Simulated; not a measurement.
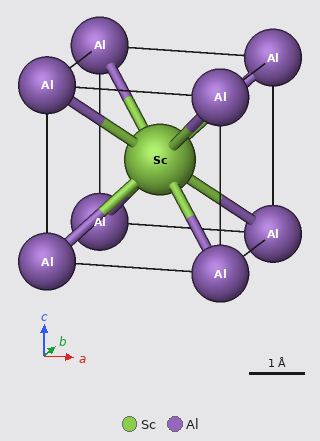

Lattice vibrations of solid ScAl at 1.02 times its rest volume, space group Pm-3m (No. 221), at the zone centre. The picture is a ball-and-stick view of the cell of the calculation, seen slightly off an axis.

Theory: DFT LDA, scalar-relativistic, plane waves, PAW. (plane-wave cutoff 420 eV; k-point mesh 12 × 12 × 12; occupations fermi dirac; smearing width 0.15 eV; no spin polarisation)

The frequencies depend somewhat on the k-mesh and the smearing.

Q: Which optical modes does it have, at what frequencies, and is it stable there?

A: The calculation's cell holds 2 atoms, so there are 3 optical modes, in 1 level. The optical modes span T₁u. No level is unstable.

```csv
level,symmetry,frequency (cm⁻¹),activity
1,T₁u,286,infrared-active
```

In this calculation the crystal has no gap, so free carriers would screen its infrared response.

The displacement patterns (one member of each degenerate set):

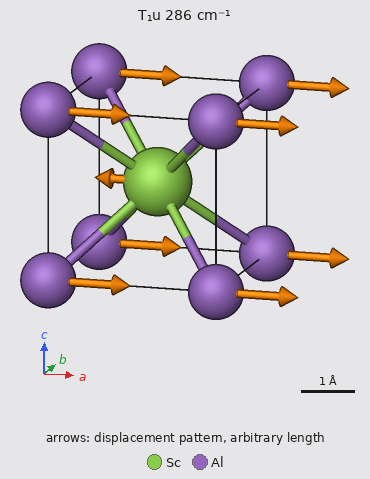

Timing: the LDA phonon run behind this took 25 s of wall time on one thread of AMD EPYC (Zen 3), with a peak memory of 0.58 GiB. Launch command: `dft run input.yaml --threads 1 --pin off --max-ram 3072MiB --backend cpu --events-out ev --progress --plain --runs-dir out`. The host was shared, so the time is rough. The program was a development build.
